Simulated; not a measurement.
Run report: AlNi, geometry relaxation (part 1 of 2)

AlNi (P1, 2 atoms in the cell), computed with DFT PBE, scalar-relativistic, plane waves, PAW.

The structure derives from a Materials Project entry. The run did not end well. It belongs to a series of runs on one base structure; here: all atoms moved at random, sigma 0.15 A a component; relaxed back.

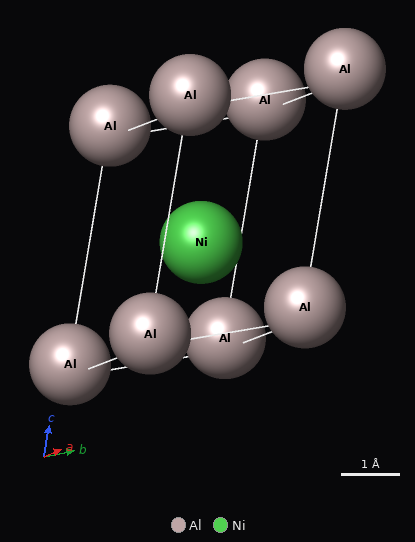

*The starting structure (spheres-only view of the reduced cell, seen at an oblique angle).*

### Input
```yaml
crystal:
  lattice:
    - [2.3639728847, -1.3653627902, -0.0544045529]
    - [2.3639728847, 1.3653627902, -0.0544045529]
    - [-1.4855378211, 0.0, 3.9390445835]
  atoms:
    - { symbol: Al, position: [0.0099861975, -0.0117564731, 0.0541164643] }
    - { symbol: Ni, position: [0.4900138025, 0.5117564731, 0.4458835357] }
basis:
  ecutwfc: 420
kpoints:
  mp_grid: { grid: [15, 15, 14] }
hamiltonian:
  xc: pbe
scf:
  occupations: { method: gaussian, width: 0.15 }
output:
  forces: true
  stress: true
  eigenvalues: true
relax:
  adjacent_minimum: "off"
  f_tol: 0.01
  max_steps: 80
  cell: { stress_tol: 0.1 }
```

Hardware: 1 thread of Arm Neoverse V2, 24 GiB of memory available, shared host.

Launch command:
```bash
dft run input.yaml --threads 1 --pin off --max-ram 2560MiB --backend cpu --events-out ev --progress --plain --runs-dir out
```

### What the program printed
```
Engine: dft, aarch64-unknown-linux-gnu
Pseudopotentials: kind: paw
Pseudopotential: Al, paw, valence charge 3, recommended cutoff 420 eV (normal), Al.paw
Pseudopotential: Ni, paw, valence charge 18, recommended cutoff 420 eV (normal), Ni.paw
Functional definition: PBE
  parameter kappa = 0.804
  parameter beta = 0.06672455060314922
  exchange = pbe_x(kappa = kappa, mu = beta*pi^2/3)
  correlation = pbe_c(beta = beta)
Crystal: 2 atoms, lattice volume = 25.207 Å³
Basis set: ecut = 420 eV, 505 PW (Γ), exchange–correlation on 40×40×60 points (8 copies of the dense FFT grid, shifted against one another)
Bands: 15, of which v1, the nominal top of the filled ones, is band 11 counted from 1 (10 counted from 0)
Symmetry: 1 space group operations
Space group: P1 (ITA 1), of the structure as read, at distance tolerance 2.9e-5 Å
k-points: 1576 of 3150 (time reversal used)
Non-local potential: Al, projectors of the file, l = 0: 2, l = 1: 2, l = 2: 1
Non-local potential: Ni, projectors of the file, l = 0: 3, l = 1: 2, l = 2: 3, l = 3: 1
PAW form: soft (Blöchl's): semilocal exchange-correlation on the pseudo side does not see the compensation charge
PAW one-centre angular grid: Al, 110 points (default); XC on 64 Gauss nodes
PAW one-centre angular grid: Ni, 590 points (default); XC on 64 Gauss nodes
Initial density: superposition of atomic densities (neutral atoms: chi_scale 0, normalization atom), corrected by the library's trained network
Initial wavefunctions: pseudopotential atomic-orbital guess
Functional: x = pbe(κ = 0.804, μ = 0.2195149727645171), c = pbe(β = 0.06672455060314922)
SCF iter   1: F=—  HF=-6377.200128 eV  |F-HF|=—  |Δ(HF+E_count)|=         —  Δρ=3.34e-3  dr2=2.55e-3  ethr=1.77e-3  ⟨swp⟩=4.4  Hψ=107603  notcnv=0
preconditioner: auto → none  [metal: Δε(μ)=0.013 eV  Ē_g=9.367 eV  σ=0.150 eV  W_gap=0.05  n_scr=2 (ndim 8)  ℏωp=26.7 eV  f_vac=0.000  D(μ)=0.73/eV (n_scr^D=2)  sad-step TF]
SCF iter   2: F=—  HF=-6377.199970 eV  |F-HF|=—  |Δ(HF+E_count)|=   1.58e-4  Δρ=2.70e-3  dr2=2.20e-3  ethr=1.21e-5  ⟨swp⟩=2.5  Hψ=50536  notcnv=0
SCF iter   3: F=—  HF=-6377.199587 eV  |F-HF|=—  |Δ(HF+E_count)|=   3.82e-4  Δρ=7.98e-4  dr2=1.00e-4  ethr=1.05e-5  ⟨swp⟩=1.4  Hψ=25820  notcnv=0
SCF iter   4: F=—  HF=-6377.199577 eV  |F-HF|=—  |Δ(HF+E_count)|=   1.08e-5  Δρ=2.34e-4  dr2=1.08e-5  ethr=4.78e-7  ⟨swp⟩=2.0  Hψ=32588  notcnv=0
SCF iter   5: F=—  HF=-6377.199583 eV  |F-HF|=—  |Δ(HF+E_count)|=   6.64e-6  Δρ=4.35e-5  dr2=3.83e-7  ethr=5.15e-8  ⟨swp⟩=2.0  Hψ=32595  notcnv=0
SCF iter   6: F=-6377.199583 eV  HF=-6377.199583 eV  |F-HF|=5.39e-8  |Δ(HF+E_count)|=   8.14e-8  Δρ=2.24e-5  dr2=8.56e-8  ethr=4.76e-10  ⟨swp⟩=6.1  Hψ=108711  notcnv=0
SCF 1 converged in 6 iterations: F = -6377.199583 eV  dr2 = 8.56e-8
  greatest PAW one-centre occupation: 1.001 electrons in one spin orbital (limit 2), on the Ni atom at site 1 (counted from 0), in its partial waves of l = 1
relax step   1: F+E_penalty+E_count = -6377.19958337 eV  Δ(F+E_penalty+E_count) = +0.000e0 eV  max|allowed force component| = 4.187e0 eV/Å  Δτ_max = 0.0000 Å  P = +17.202 GPa  Ω = 25.207 Å³  (6 SCF iters, dr2 threshold 1.00e-7 eV, accepted)
Crystal: 2 atoms, lattice volume = 24.327 Å³
Basis set: ecut = 420 eV, 489 PW (Γ), exchange–correlation on 40×40×60 points (8 copies of the dense FFT grid, shifted against one another)
Initial density: handed on by an earlier stage of this run
Initial wavefunctions: those handed on with the density
iter 1 solved again at ethr=7.69e-4 eV; its pass at ethr=3.10e-3 eV (dr2=1.62e-1 eV) is discarded
SCF iter   1: F=—  HF=-6377.764226 eV  |F-HF|=—  |Δ(HF+E_count)|=         —  Δρ=2.03e-2  dr2=1.62e-1  ethr=7.69e-4  ⟨swp⟩=1.1  Hψ=166002  notcnv=0
preconditioner: auto → none  [metal: Δε(μ)=0.005 eV  Ē_g=9.528 eV  σ=0.150 eV  W_gap=0.02  n_scr=2 (ndim 8)  ℏωp=27.1 eV  f_vac=0.000  D(μ)=0.64/eV (n_scr^D=2)]
SCF iter   2: F=—  HF=-6377.712958 eV  |F-HF|=—  |Δ(HF+E_count)|=   5.13e-2  Δρ=5.93e-3  dr2=7.24e-3  ethr=7.69e-4  ⟨swp⟩=2.4  Hψ=40951  notcnv=0
SCF iter   3: F=—  HF=-6377.711340 eV  |F-HF|=—  |Δ(HF+E_count)|=   1.62e-3  Δρ=3.13e-3  dr2=5.00e-4  ethr=3.45e-5  ⟨swp⟩=2.3  Hψ=38882  notcnv=0
SCF iter   4: F=—  HF=-6377.711697 eV  |F-HF|=—  |Δ(HF+E_count)|=   3.56e-4  Δρ=3.58e-4  dr2=8.45e-6  ethr=2.38e-6  ⟨swp⟩=2.8  Hψ=40817  notcnv=0
SCF iter   5: F=—  HF=-6377.711701 eV  |F-HF|=—  |Δ(HF+E_count)|=   4.91e-6  Δρ=1.30e-4  dr2=2.10e-6  ethr=4.02e-8  ⟨swp⟩=2.0  Hψ=40176  notcnv=0
SCF iter   6: F=-6377.711701 eV  HF=-6377.711701 eV  |F-HF|=2.50e-8  |Δ(HF+E_count)|=   5.16e-7  Δρ=2.26e-5  dr2=5.46e-8  ethr=9.52e-10  ⟨swp⟩=6.0  Hψ=133635  notcnv=0
SCF 2 converged in 6 iterations: F = -6377.711701 eV  dr2 = 5.46e-8
relax step   2: F+E_penalty+E_count = -6377.71170090 eV  Δ(F+E_penalty+E_count) = -5.121e-1 eV  max|allowed force component| = 2.470e0 eV/Å  Δτ_max = 0.0986 Å  P = +12.639 GPa  Ω = 24.327 Å³  energy of the carried Pulay correction = +4.069e-4 eV  (6 SCF iters, dr2 threshold 2.00e-7 eV, accepted)
Crystal: 2 atoms, lattice volume = 24.759 Å³
Basis set: ecut = 420 eV, 491 PW (Γ), exchange–correlation on 40×40×60 points (8 copies of the dense FFT grid, shifted against one another)
iter 1 solved again at ethr=1.03e-3 eV; its pass at ethr=3.10e-3 eV (dr2=2.16e-1 eV) is discarded
SCF iter   1: F=—  HF=-6378.089095 eV  |F-HF|=—  |Δ(HF+E_count)|=         —  Δρ=2.11e-2  dr2=2.15e-1  ethr=1.03e-3  ⟨swp⟩=1.0  Hψ=168592  notcnv=0
preconditioner: auto → none  [metal: Δε(μ)=0.003 eV  Ē_g=9.287 eV  σ=0.150 eV  W_gap=0.01  n_scr=2 (ndim 8)  ℏωp=26.9 eV  f_vac=0.000  D(μ)=0.79/eV (n_scr^D=2)]
SCF iter   2: F=—  HF=-6378.024080 eV  |F-HF|=—  |Δ(HF+E_count)|=   6.50e-2  Δρ=6.51e-3  dr2=1.24e-2  ethr=1.03e-3  ⟨swp⟩=2.5  Hψ=41165  notcnv=0  defer=1
SCF iter   3: F=—  HF=-6378.020783 eV  |F-HF|=—  |Δ(HF+E_count)|=   3.30e-3  Δρ=3.41e-3  dr2=7.44e-4  ethr=5.92e-5  ⟨swp⟩=2.3  Hψ=35191  notcnv=0  defer=1
SCF iter   4: F=—  HF=-6378.021099 eV  |F-HF|=—  |Δ(HF+E_count)|=   3.16e-4  Δρ=2.86e-4  dr2=3.77e-6  ethr=3.54e-6  ⟨swp⟩=2.7  Hψ=39362  notcnv=0  defer=1
SCF iter   5: F=—  HF=-6378.021095 eV  |F-HF|=—  |Δ(HF+E_count)|=   4.04e-6  Δρ=8.45e-5  dr2=7.07e-7  ethr=1.80e-8  ⟨swp⟩=2.0  Hψ=40358  notcnv=0  defer=1
SCF iter   6: F=—  HF=-6378.021095 eV  |F-HF|=—  |Δ(HF+E_count)|=   3.98e-7  Δρ=6.21e-5  dr2=4.78e-7  ethr=9.52e-10  ⟨swp⟩=7.1  Hψ=131813  notcnv=0
SCF iter   7: F=-6378.021095 eV  HF=-6378.021095 eV  |F-HF|=7.13e-9  |Δ(HF+E_count)|=   1.47e-7  Δρ=8.49e-6  dr2=5.69e-9  ethr=9.52e-10  ⟨swp⟩=3.9  Hψ=99641  notcnv=0
SCF 3 converged in 7 iterations: F = -6378.021095 eV  dr2 = 5.69e-9
relax step   3: F+E_penalty+E_count = -6378.02109480 eV  Δ(F+E_penalty+E_count) = -3.094e-1 eV  max|allowed force component| = 5.450e-1 eV/Å  Δτ_max = 0.0942 Å  P = +3.494 GPa  Ω = 24.759 Å³  energy of the carried Pulay correction = +2.054e-4 eV  (7 SCF iters, dr2 threshold 2.00e-7 eV, accepted)
Crystal: 2 atoms, lattice volume = 25.400 Å³
Basis set: ecut = 420 eV, 501 PW (Γ), exchange–correlation on 40×40×60 points (8 copies of the dense FFT grid, shifted against one another)
iter 1 solved again at ethr=1.30e-4 eV; its pass at ethr=3.10e-3 eV (dr2=2.72e-2 eV) is discarded
SCF iter   1: F=—  HF=-6378.059220 eV  |F-HF|=—  |Δ(HF+E_count)|=         —  Δρ=8.28e-3  dr2=2.72e-2  ethr=1.30e-4  ⟨swp⟩=1.0  Hψ=163754  notcnv=0
preconditioner: auto → none  [metal: Δε(μ)=0.002 eV  Ē_g=9.105 eV  σ=0.150 eV  W_gap=0.01  n_scr=2 (ndim 8)  ℏωp=26.6 eV  f_vac=0.000  D(μ)=0.84/eV (n_scr^D=2)]
SCF iter   2: F=—  HF=-6378.051235 eV  |F-HF|=—  |Δ(HF+E_count)|=   7.99e-3  Δρ=2.79e-3  dr2=1.75e-3  ethr=1.29e-4  ⟨swp⟩=2.0  Hψ=39682  notcnv=0
SCF iter   3: F=—  HF=-6378.050817 eV  |F-HF|=—  |Δ(HF+E_count)|=   4.18e-4  Δρ=1.51e-3  dr2=1.29e-4  ethr=8.32e-6  ⟨swp⟩=2.3  Hψ=33040  notcnv=0
SCF iter   4: F=—  HF=-6378.050855 eV  |F-HF|=—  |Δ(HF+E_count)|=   3.82e-5  Δρ=2.27e-4  dr2=2.65e-6  ethr=6.13e-7  ⟨swp⟩=2.7  Hψ=40792  notcnv=0
SCF iter   5: F=—  HF=-6378.050858 eV  |F-HF|=—  |Δ(HF+E_count)|=   2.39e-6  Δρ=6.51e-5  dr2=5.12e-7  ethr=1.26e-8  ⟨swp⟩=2.4  Hψ=38957  notcnv=0
SCF iter   6: F=-6378.050857 eV  HF=-6378.050857 eV  |F-HF|=3.04e-9  |Δ(HF+E_count)|=   3.49e-8  Δρ=8.94e-6  dr2=5.78e-9  ethr=9.52e-10  ⟨swp⟩=5.8  Hψ=110042  notcnv=0
SCF 4 converged in 6 iterations: F = -6378.050857 eV  dr2 = 5.78e-9
relax step   4: F+E_penalty+E_count = -6378.05085748 eV  Δ(F+E_penalty+E_count) = -2.976e-2 eV  max|allowed force component| = 4.912e-3 eV/Å  Δτ_max = 0.0417 Å  P = -0.901 GPa  Ω = 25.400 Å³  energy of the carried Pulay correction = -8.727e-5 eV  (6 SCF iters, dr2 threshold 2.00e-7 eV, accepted)
Crystal: 2 atoms, lattice volume = 25.226 Å³
iter 1 solved again at ethr=4.69e-6 eV; its pass at ethr=3.10e-3 eV (dr2=9.85e-4 eV) is discarded
SCF iter   1: F=—  HF=-6378.052809 eV  |F-HF|=—  |Δ(HF+E_count)|=         —  Δρ=2.11e-3  dr2=8.15e-4  ethr=4.69e-6  ⟨swp⟩=1.9  Hψ=143637  notcnv=0
preconditioner: auto → none  [metal: Δε(μ)=0.001 eV  Ē_g=9.146 eV  σ=0.150 eV  W_gap=0.00  n_scr=2 (ndim 8)  ℏωp=26.7 eV  f_vac=0.000  D(μ)=0.86/eV (n_scr^D=2)]
SCF iter   2: F=—  HF=-6378.052728 eV  |F-HF|=—  |Δ(HF+E_count)|=   8.19e-5  Δρ=5.97e-4  dr2=7.67e-5  ethr=3.88e-6  ⟨swp⟩=1.0  Hψ=23640  notcnv=0
SCF iter   3: F=—  HF=-6378.052712 eV  |F-HF|=—  |Δ(HF+E_count)|=   1.60e-5  Δρ=2.23e-4  dr2=7.52e-6  ethr=3.65e-7  ⟨swp⟩=1.3  Hψ=26633  notcnv=0
iter 4 did not close the SCF: its close was put off for the readings that it lacked (scf_convergence_deferred on its scf_iter line)
SCF iter   4: F=-6378.052710 eV  HF=-6378.052710 eV  |F-HF|=2.83e-8  |Δ(HF+E_count)|=   1.13e-6  Δρ=2.64e-5  dr2=5.30e-8  ethr=3.58e-8  ⟨swp⟩=2.2  Hψ=32896  notcnv=0
iter 5 did not close the SCF: its close was put off for the readings that it lacked (scf_convergence_deferred on its scf_iter line)
SCF iter   5: F=-6378.052710 eV  HF=-6378.052710 eV  |F-HF|=4.26e-9  |Δ(HF+E_count)|=   3.48e-8  Δρ=6.30e-6  dr2=8.27e-9  ethr=2.52e-10  ⟨swp⟩=2.1  Hψ=37679  notcnv=0
SCF iter   6: F=-6378.052710 eV  HF=-6378.052710 eV  |F-HF|=4.55e-11  |Δ(HF+E_count)|=  3.67e-10  Δρ=1.97e-6  dr2=5.31e-10  ethr=3.94e-11  ⟨swp⟩=2.1  Hψ=73800  notcnv=0
SCF 5 converged in 6 iterations: F = -6378.052710 eV  dr2 = 5.31e-10
relax step   5: F+E_penalty+E_count = -6378.05271042 eV  Δ(F+E_penalty+E_count) = -1.853e-3 eV  max|allowed force component| = 4.653e-4 eV/Å  Δτ_max = 0.0012 Å  P = -0.025 GPa  Ω = 25.226 Å³  energy of the carried Pulay correction = -8.718e-6 eV  (6 SCF iters, dr2 threshold 2.00e-7 eV, accepted)
Crystal: 2 atoms, lattice volume = 25.218 Å³
iter 1 solved again at ethr=2.55e-7 eV; its pass at ethr=3.10e-3 eV (dr2=5.36e-5 eV) is discarded
```

Time and hardware: the PBE cell relaxation behind this (2 atoms in its input) was stopped at its time limit after 5.3 min of wall time on one thread of Arm Neoverse V2. The machine was shared, so the time is rough. The program was a development build.
